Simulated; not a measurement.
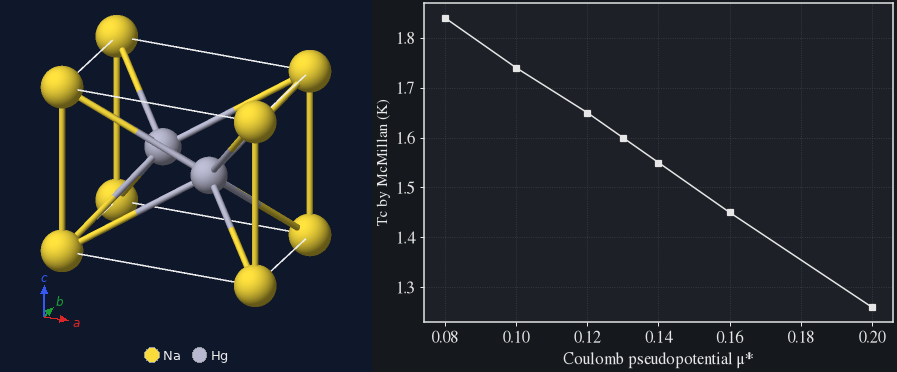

The picture above shows the Tc by McMillan against Coulomb pseudopotential μ* for NaHg₂, space group P6/mmm (No. 191). The cell is drawn beside the plot.

The given structure:
```xyz
3
Lattice="5.1940 0.0000 0.0000 -2.5970 4.4981 0.0000 0.0000 0.0000 3.3328" Properties=species:S:1:pos:R:3 pbc="T T T"
Na    0.0000    0.0000    0.0000
Hg    0.0000    2.9987    1.6664
Hg    2.5970    1.4994    1.6664
```

Calculation: plane-wave density functional theory, PAW datasets, Methfessel-Paxton smearing 0.2 eV: electron-phonon coupling from a displaced supercell and closed forms of the transition temperature against the Coulomb pseudopotential; spin fluctuations left out. Level: PBE, no spin polarisation.

PAW set soft_2; wave cutoff 420 eV; k mesh 8×8×10; supercell (2, 2, 2); fine mesh 16×16×20.

**What does the Tc by McMillan do across the range?**

It falls from 1.84 K at Coulomb pseudopotential μ* 0.08 to 1.26 K at 0.20.

**What does the calculation give for the electron-phonon coupling λ?**

1.59.

Caveats: no spin-orbit coupling, which matters for these elements; not converged in the fine mesh; small supercell, couplings not converged in it.

The computed values:

| Coulomb pseudopotential μ* | Tc by McMillan (K) |
| --- | --- |
| 0.08 | 1.84 |
| 0.10 | 1.74 |
| 0.12 | 1.65 |
| 0.13 | 1.60 |
| 0.14 | 1.55 |
| 0.16 | 1.45 |
| 0.20 | 1.26 |

The PBE phonon run behind this took 3.7 min (wall time) on 8 threads of Arm Neoverse V1, with a peak memory of 6.9 GiB. Command: `dft run input.yaml --threads 8 --pin off --max-ram 15360MiB --backend cpu --events-out ev --progress --plain --runs-dir out`. The host was shared with other jobs. The program was a development build.
